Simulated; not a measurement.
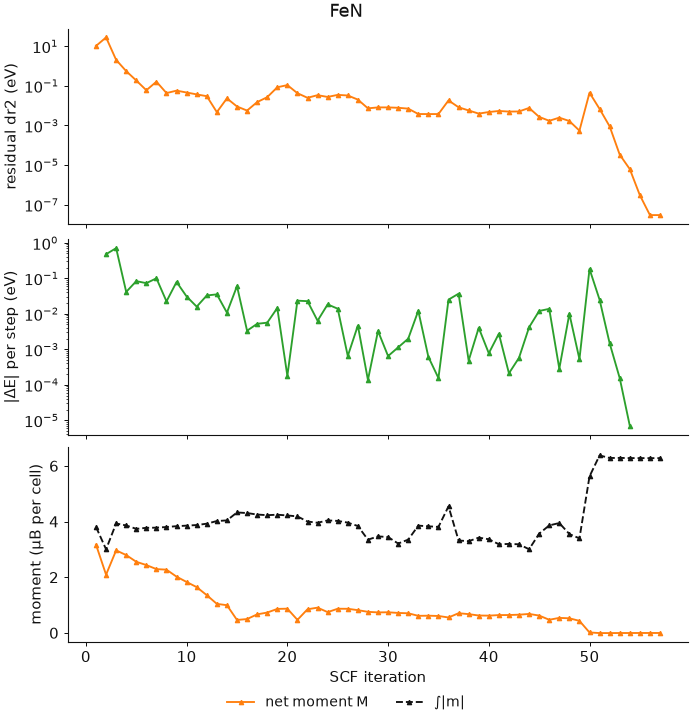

The plot shows the SCF iterations of a calculation: density residual dr2, step-to-step change of the Harris–Foulkes energy, magnetic moments. Energy differences below 3 × 10⁻⁶ eV aren't drawn. dr2 is the charge part; the magnetisation has a residual of its own.

The run: FeN (F-43m, 4 atoms in the cell), by DFT, r2SCAN, PAW, plane waves, scalar-relativistic; cutoff 500 eV, 7×7×7 k-mesh, Fermi–Dirac smearing of 0.05 eV, collinear spins.

How did this run end?

It converged, after 57 iterations. Up to iteration 49 density mixing fails to converge: the residual is still falling at that point (down to 5 × 10⁻⁴). After iteration 49 the program gave up density mixing and went on by direct minimisation of the free energy, which closed the SCF. The program keeps the magnetisation out of the quasi-Newton mixer until iteration 5 and then restarts the mixer with it. From the first spectrum the program read the system as a metal and chose the Kerker preconditioner.

What happens to the magnetisation?

The net moment goes from 3.2 to 0.0 μB per cell. ∫|m| ends at 6.3 μB, so the local moments cancel.

Timing: the run behind this (4 atoms in its input) took 2.5 min of wall time on 2 threads (processor not recorded). The program was a development build.
